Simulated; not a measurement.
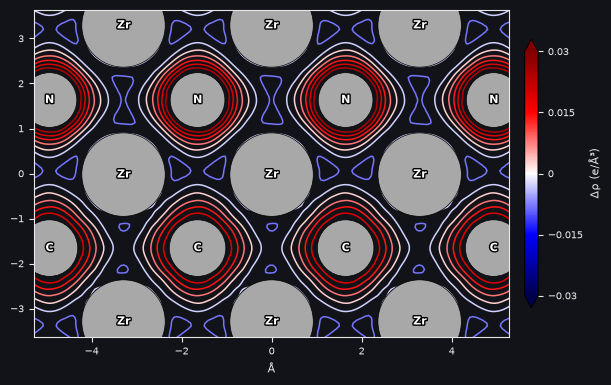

Zr₂CN. Difference of the valence pseudo-densities of two functionals at the same geometry, on the (011) plane of the calculation cell: r2SCAN less PBEsol.

Space group R-3m; a structure from a database of computed crystals, not necessarily the ambient phase.

Both computed with an electronic-structure code (plane waves, PAW), on the same k-point mesh. Grey discs cover the atomic cores.

Question: What does the difference map show?

Answer: Against PBEsol, r2SCAN gives less density around Zr (−0.007 e/Å³ on average at 1.2 Å from the nucleus), more density around N (+0.021 e/Å³ on average at 0.8 Å from the nucleus), more density around C (+0.018 e/Å³ on average at 0.8 Å from the nucleus) and a change of −0.005 e/Å³ at the midpoint of Zr–N.

Time and hardware: of two timed runs behind this (inputs of 4 atoms), the shorter took 3.1 s of wall time and the longer 7.8 s, on 2 threads of AMD EPYC 7R43 (Zen 3). The hosts were shared, and the program was a development build.
